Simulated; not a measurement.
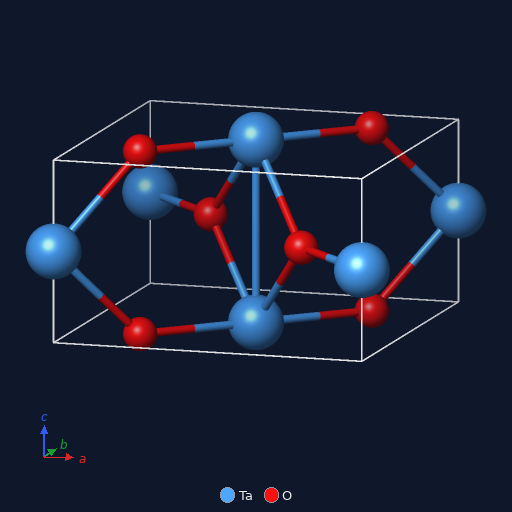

System: TaO₂, space group P4_2/mnm (No. 136). The picture shows the conventional cell.

The given structure:
```yaml
crystal:
  lattice:
    - [4.99601, 0.00000, 0.00000]
    - [0.00000, 4.99601, 0.00000]
    - [0.00000, 0.00000, 2.87757]
  atoms:
    - { symbol: Ta, position: [0.00000, 0.00000, 0.50000] }
    - { symbol: Ta, position: [0.50000, 0.50000, 0.00000] }
    - { symbol: O, position: [0.71382, 0.28618, 0.50000] }
    - { symbol: O, position: [0.28618, 0.71382, 0.50000] }
    - { symbol: O, position: [0.21382, 0.21382, 0.00000] }
    - { symbol: O, position: [0.78618, 0.78618, 0.00000] }
```

Computed with an electronic-structure code: third-order Birch-Murnaghan fit to density functional energies at scaled volumes of the given relaxed cell, shape and atoms relaxed at each volume (as far as symmetry leaves them free); energies count from the fitted minimum; plane waves with PAW datasets, Γ-centred k mesh. Level: PBE, no spin polarisation.

```json
{"setting": "wave cutoff", "value": "420 eV"}
{"setting": "k mesh", "value": "8×8×12"}
{"setting": "occupations", "value": "Gaussian"}
{"setting": "smearing width", "value": "0.1 eV"}
```

What does the calculation give for the energy above the minimum and pressure against volume? The volume takes the values 10.534, 10.893, 11.253, 11.612, 11.971, 12.330, 12.689, 13.168 Å³/atom.

A third-order Birch–Murnaghan fit gives V0 = 11.97 Å³/atom, B0 = 252 GPa and B′ = 4.6. The energy above the minimum is 171.7 meV/atom at volume 10.534 Å³/atom and 79.0 meV/atom at 13.168 Å³/atom; the lowest computed point is at volume 11.971 Å³/atom (−0.1 meV/atom). The pressure falls from 43.03 GPa at volume 10.534 Å³/atom to −19.25 GPa at 13.168 Å³/atom, and changes sign near 11.97 Å³/atom. The solid is metallic at every point.

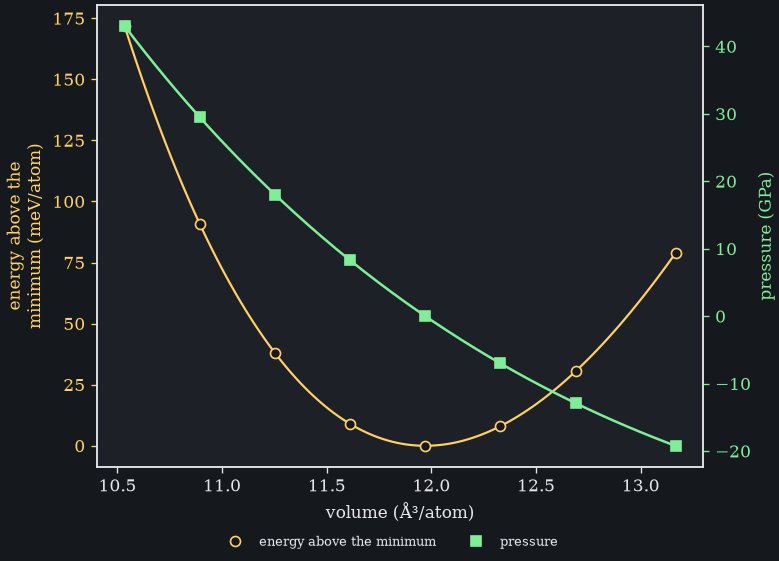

Wall times with 6 atoms in the input, where recorded: PBE fixed-volume relaxation (6 runs), 57 to 70 s each on one thread of Arm Neoverse V1; PBE cell relaxation, 1.7 min on one thread of Intel Xeon at 2.7 GHz. Launch command: `dft run input.yaml --threads 1 --pin off --max-ram 2560MiB --backend cpu --events-out ev --progress --plain --runs-dir out`. The times give a sense of scale, and aren't a controlled comparison. The hosts were shared, so the times are rough. The program was a development build.
